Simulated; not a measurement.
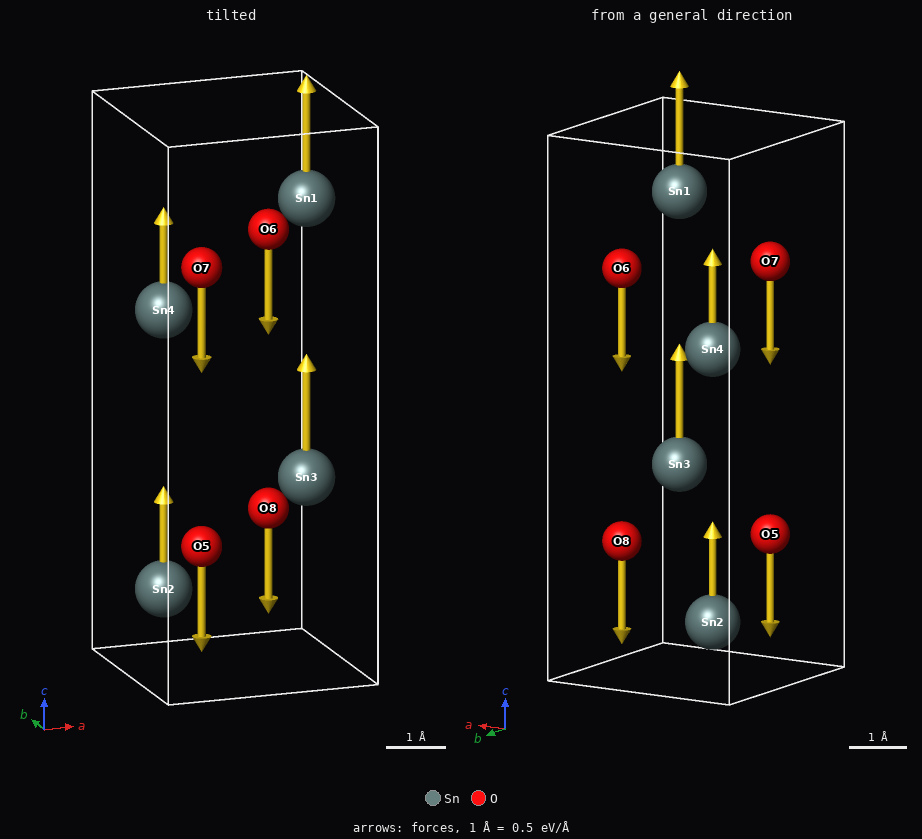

This spheres-only model is shown slightly off an axis and from a general direction. The simulation cell is drawn as a box. The arrows are the computed forces on the atoms.

System: SnO. Theory: DFT r2SCAN, scalar-relativistic, plane waves, PAW. Numerical settings: an energy cutoff of 500 eV, k-mesh 10×10×4, Gaussian smearing of 0.03 eV, no spin polarisation.

Q: Has this structure been optimised to equilibrium?

A: No. The atoms still feel forces of up to about 0.86 eV/Å, far above a usual threshold of 0.01 to 0.03 eV/Å.

Q: What is the mean force per element?

A: Mean magnitudes: about Sn 0.77 eV/Å, O 0.77 eV/Å.

The structure was taken from a structure listed in the Materials Project. The cell was then strained or its atoms displaced on purpose. It went into a calculation with the program.

Cost: the r2SCAN single point behind this (8 atoms in its input) needed 50 s on 2 threads of virtual AMD Turin (Zen 5), with a peak memory of 1 GiB. The host was shared, and the program was a development build.
